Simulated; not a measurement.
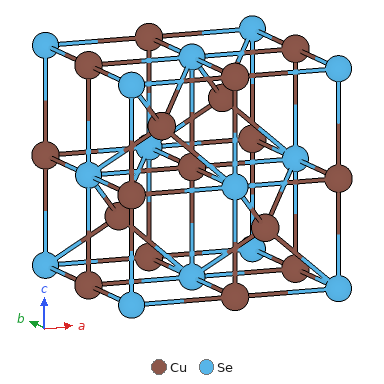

System: Cu₂Se, space group F-43m (No. 216). The picture shows the conventional cell.

Starting cell:
```cif
data_structure
_symmetry_space_group_name_H-M 'P 1'
_symmetry_Int_Tables_number 1
_cell_length_a 4.1295
_cell_length_b 4.1295
_cell_length_c 4.1295
_cell_angle_alpha 60.000
_cell_angle_beta 60.000
_cell_angle_gamma 60.000
_cell_volume 49.79
loop_
_atom_site_label
_atom_site_type_symbol
_atom_site_fract_x
_atom_site_fract_y
_atom_site_fract_z
_atom_site_occupancy
Cu1 Cu 0.25000 0.25000 0.25000 1
Cu2 Cu 0.50000 0.50000 0.50000 1
Se1 Se 0.00000 0.00000 0.00000 1
```

Calculation: volume and cell lengths of one structure relaxed by several density functionals; plane waves with PAW datasets, Γ-centred k mesh. All runs: no spin polarisation.

occupations Gaussian; smearing width 0.1 eV.

The space group named is that of the starting cell.

Describe the result: the volume by functional. The cases: PBE+D3(BJ); PBE; PBEsol.

PBEsol gives 15.364 Å³/atom, PBE+D3(BJ) 15.453 Å³/atom and PBE 16.284 Å³/atom.

| functional | volume (Å³/atom) |
| --- | --- |
| PBE+D3(BJ) | 15.453 |
| PBE | 16.284 |
| PBEsol | 15.364 |

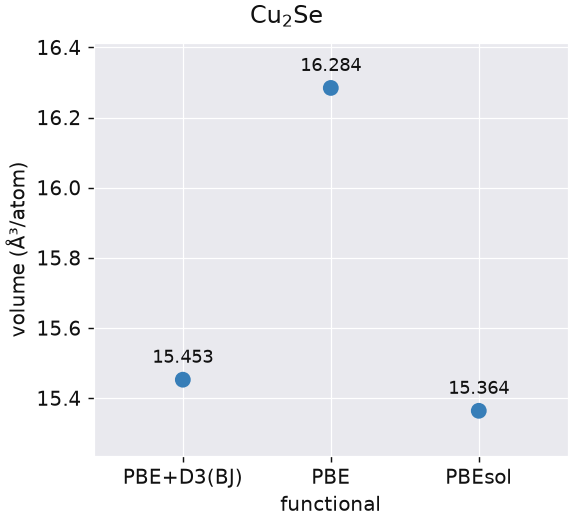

Wall-clock times with 3 atoms in the input, where recorded: PBE cell relaxation, 30 s on 2 threads; PBE+D3(BJ) cell relaxation, 68 s on one thread; PBEsol cell relaxation, 68 s on one thread. They ran on Arm Neoverse V1. The times give a sense of scale, and aren't a controlled comparison. The hosts were shared with other jobs. The program was a development build.
